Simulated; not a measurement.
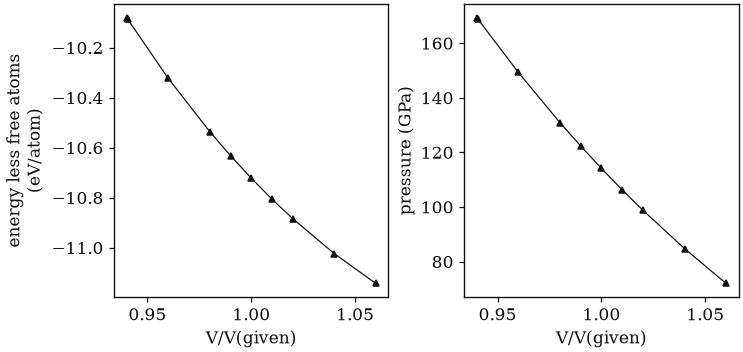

The plot gives the computed energy less free atoms and pressure against V/V(given) for Re, space group P6_3/mmc (No. 194).

Structure:
```yaml
crystal:
  lattice:
    - [2.60290, 0.00000, 0.00000]
    - [-1.30145, 2.25418, 0.00000]
    - [0.00000, 0.00000, 4.16200]
  atoms:
    - { symbol: Re, position: [0.33333, 0.66667, 0.25000] }
    - { symbol: Re, position: [0.66667, 0.33333, 0.75000] }
```

How it was computed, with an electronic-structure code: periodic Kohn-Sham DFT of a crystal at fixed atoms, scaled to the stated factor times the given cell; pressure positive in compression, energy less spherical unpolarised free atoms. Level: PBE.

method all-electron LAPW; relativity scalar; k mesh 14×14×8; occupations Fermi–Dirac; smearing width 0.05 eV; basis error target 0.25 (meV/atom); nucleus Gaussian.

V(given) is 12.21 Å³/atom.

Q: Read off the course of the energy less free atoms.

A: It falls from −10.08 eV/atom at V/V(given) 0.9400 to −11.14 eV/atom at 1.0600.

Q: Read off the course of the pressure.

A: It falls from 169.4 GPa at V/V(given) 0.9400 to 72.0 GPa at 1.0600.

Caveats: cell far from its zero-pressure volume; no spin-orbit coupling on heavy atoms; the volumes run don't bracket the minimum of the energy, so any equilibrium value is extrapolated; the atomic fractions, and in a volume scan the shape, are frozen while scaling, which makes layered, chain and framework solids too stiff.

Run times: 10 timed runs behind this (inputs of 2 atoms) took 56 to 86 s of wall time each (median 62 s), on one thread of Intel Xeon Platinum 8375C (Ice Lake). Launch command: `dft run input.yaml --threads 1 --pin off --max-ram 3072MiB --backend cpu --events-out ev --progress --plain --runs-dir out`. The hosts were shared with other jobs. The program was a development build.
